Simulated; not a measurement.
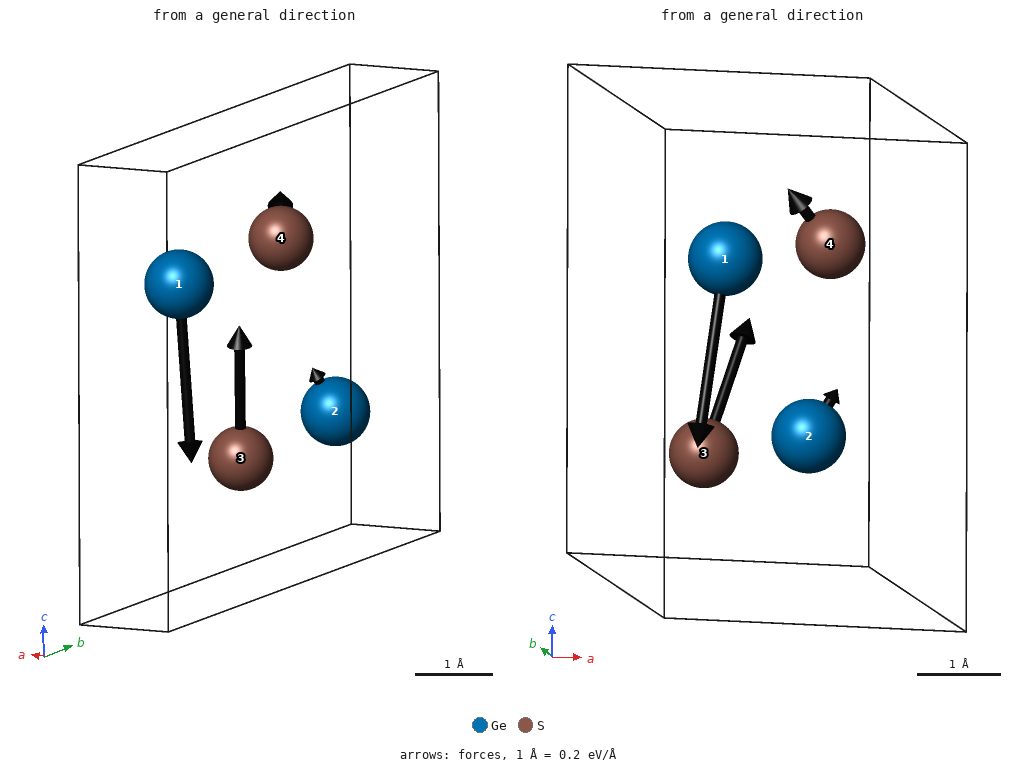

Spheres-only drawing of the structure, looking from two general directions. The edges of the cell (the run's own, in a reduced setting) are marked. The arrows are the computed forces on the atoms.

System: GeS. Run with DFT PBE, scalar-relativistic, plane waves, PAW and these settings: E_cut = 420 eV, k-points about 0.17 Å⁻¹ apart, Gaussian smearing of 0.02 eV, no spin polarisation.

Q: Are the atoms in equilibrium?

A: No. The atoms still feel forces of up to about 0.39 eV/Å, far above a usual threshold of 0.01 to 0.03 eV/Å.

Q: Which atom is pushed hardest?

A: Ge1, about 0.39 eV/Å.

The model was built from a structure listed in the Materials Project. The cell was then strained or its atoms displaced on purpose. The program was used for an electronic-structure calculation on it.

Cost: the PBE single point behind this (4 atoms in its input) needed 2 min (wall time) on one thread (processor not recorded). The program was a development build.
